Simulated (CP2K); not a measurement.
System: LaCu₂, space group P6/mmm (No. 191).

The given structure:
```
La Cu
1.0
     4.34500    0.00000    0.00000
    -2.17250    3.76288    0.00000
     0.00000    0.00000    3.81900
La Cu
1 2
Direct
  0.00000 0.00000 0.00000
  0.66667 0.33333 0.50000
  0.33333 0.66667 0.50000
```

Computed with CP2K 2026.2: DFT in Gaussian orbitals with a plane-wave density, no spin polarisation; energies at scaled volumes of the given cell, shape and fractions fixed, counted from the fit's minimum, third-order Birch-Murnaghan fit. Level: PBE.

k mesh 7×7×7; occupations Fermi–Dirac; smearing width 0.05 eV; potentials GTH PBE with UZH TZVP basis; density cutoff 6123 eV; program settings ngrids 5, basis sets La TZVP-MOLOPT-SR-GTH-q11, basis sets Cu TZVP-MOLOPT-PBE-GTH-q11, cutoff ry 450 Ry, rel cutoff ry 60 Ry.

Predict the energy and pressure against volume. The volume takes the values 19.56, 19.98, 20.40, 20.81, 21.23, 21.65, 22.06 Å³/atom.

A third-order Birch–Murnaghan fit gives V0 = 21.15 Å³/atom, B0 = 69.7 GPa and B′ = 5.5. The energy is 30.82 meV/atom at volume 19.56 Å³/atom and 7.78 meV/atom at 22.06 Å³/atom; the lowest computed point is at volume 21.23 Å³/atom (0.04 meV/atom), in a single well. The pressure falls from 6.47 GPa at volume 19.56 Å³/atom to −2.68 GPa at 22.06 Å³/atom, and changes sign near 21.17 Å³/atom.

```
volume (Å³/atom)  energy (meV/atom)  pressure (GPa)
           19.56              30.82            6.47
           19.98              15.91            4.54
           20.40               6.44            2.79
           20.81               1.29            1.21
           21.23               0.04           -0.22
           21.65               2.32           -1.51
           22.06               7.78           -2.68
```

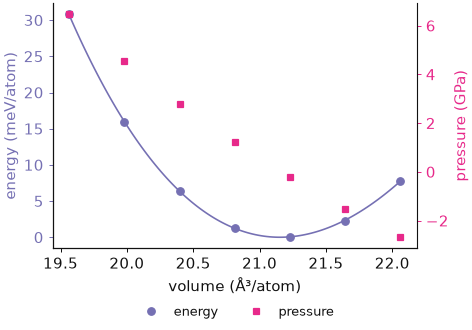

Caveats: the atomic fractions, and in a volume scan the shape, are frozen while scaling, which makes layered, chain and framework solids too stiff.

The PBE equation of state behind this (3 atoms in its input) took 41 min (wall time) on one thread of Arm Neoverse N1. The host was shared with other jobs, which can slow a run.
